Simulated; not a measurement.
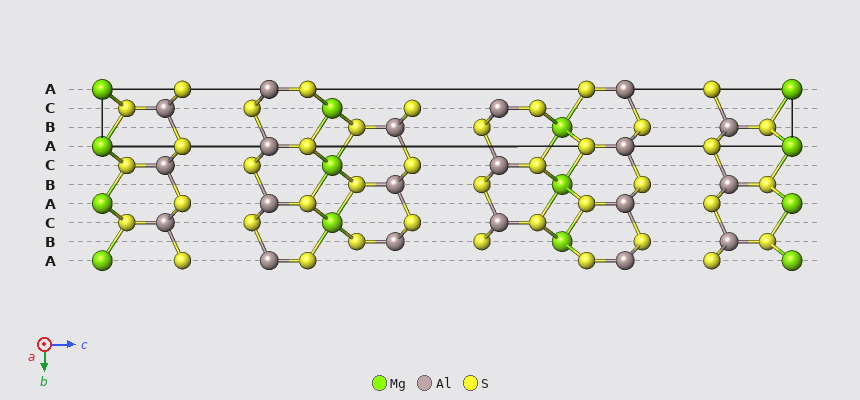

The picture looks along a close-packed row of the hexagonal mesh; c points to the right. The dashed lines mark the three columns A (0, 0), B (1/3, 2/3) and C (2/3, 1/3). The sequence starts with the first layer at or above the cell's origin.

The compound is MgAl₂S₄, taken as the input geometry of an electronic-structure calculation (not necessarily at equilibrium).

List the layers of one repeat.

Answer. Mg(A) – S(C) – Al(C) – S(A) – S(C) – Al(A) – S(A) – Mg(C) – S(B) – Al(B) – S(C) – S(B) – Al(C) – S(C) – Mg(B) – S(A) – Al(A) – S(B) – S(A) – Al(B) – S(B) (21 layers in 38.88 Å).

How are the S layers alone stacked?

Answer. S layers alone: CACABCBCABAB, a mixed type, (cchh) in Jagodzinski's notation.

Which positions between or in the S layers do the other atoms fill?

Answer. Al: six tetrahedral sites; Mg: three octahedral sites (per hexagonal cell). Three of the twelve gaps between S layers are empty, 3.92 Å wide.

Heights of the layers:

```tsv
layer	atoms (column)	height (Å)	to next (Å)
1	Mg(A)	0.00	1.38
2	S(C)	1.38	2.17
3	Al(C)	3.55	0.97
4	S(A)	4.52	3.92
5	S(C)	8.44	0.97
6	Al(A)	9.41	2.17
7	S(A)	11.58	1.38
8	Mg(C)	12.96	1.38
9	S(B)	14.34	2.17
10	Al(B)	16.51	0.97
11	S(C)	17.48	3.92
12	S(B)	21.40	0.97
13	Al(C)	22.37	2.17
14	S(C)	24.54	1.38
15	Mg(B)	25.92	1.38
16	S(A)	27.30	2.17
17	Al(A)	29.47	0.97
18	S(B)	30.44	3.92
19	S(A)	34.36	0.97
20	Al(B)	35.33	2.17
21	S(B)	37.50	1.38
```

Timing: the PBE+D3(BJ) single point behind this (7 atoms in its input) took 21 s (wall time) on 2 threads of Arm Neoverse N1. Command: `dft run input.yaml --threads 2 --pin off --max-ram 2560MiB --backend cpu --events-out ev --progress --plain --runs-dir out`. The host was shared, so the time is rough. The program was a development build.
